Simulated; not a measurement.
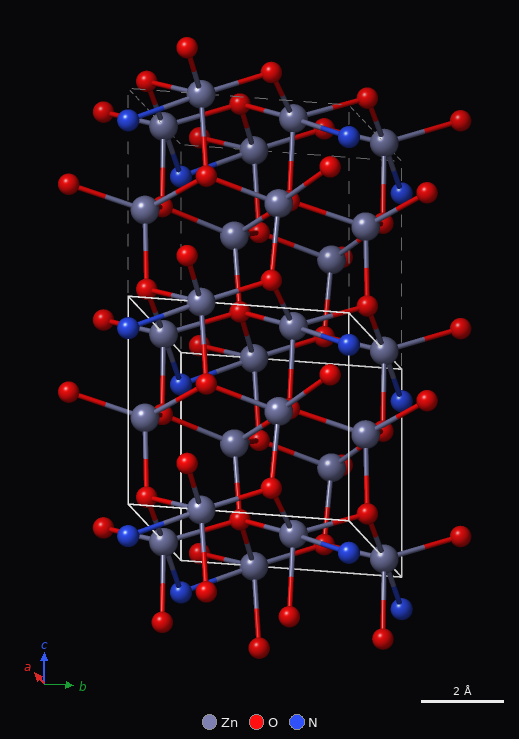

View from a general direction, drawn as a ball-and-stick model. 1×1×2 cells are drawn; the solid outline is the conventional unit cell. Some atoms of the next cells are drawn as well. Cell: a = 5.680 Å, b = 5.680 Å, c = 5.293 Å, α = 90.00°, β = 90.00°, γ = 120.00°.

What structure is drawn here?

- Its composition is Zn6NO6.
- The symmetry is that of P31m (No. 157), on a primitive hexagonal lattice.
- Atoms per cell: 13 (6 Zn, 1 N, 6 O).
- Neighbours within bonding distance: Zn 4 to 5 (mean 4.5), N 3 and O 4.

The model was built from a structure listed in the Materials Project, repeated into a supercell with a point defect put in. Later steps of the study changed the cell or its atoms. The program was used for an electronic-structure calculation on it.
